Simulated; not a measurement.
One cell, run at 4 values of the density cutoff.
- system: Hf$_{3}$N$_{2}$ (R3m, 5 atoms in the cell)
- method: DFT r2SCAN, scalar-relativistic, plane waves, PAW; cutoff 500 eV, 12×12×12 k-mesh, Gaussian smearing of 0.1 eV
ΔE is the free energy less its value at the largest setting, 4500 eV.
Dashed lines or grey bands mark the tolerance: 1 meV/atom.
Values: 1000 eV, 1500 eV, 2000 eV and 4500 eV.

### How do the results converge (to 1 meV/atom)?

The free energy is within 1 meV/atom of the largest setting's value at every setting shown, 1000 eV included. The largest deviation is 0.3 meV/atom.

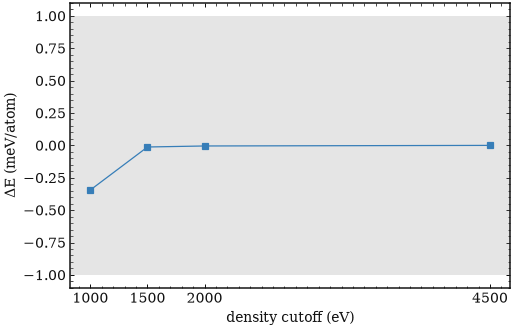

Time and hardware: 4 timed runs behind this (r2SCAN single point) needed 62 s to 6.5 min of wall time each, on one thread of Intel Xeon 6975P-C (Granite Rapids) or Intel Xeon at 2.5 GHz (Skylake/Cascade Lake). Shared hosts; development build.
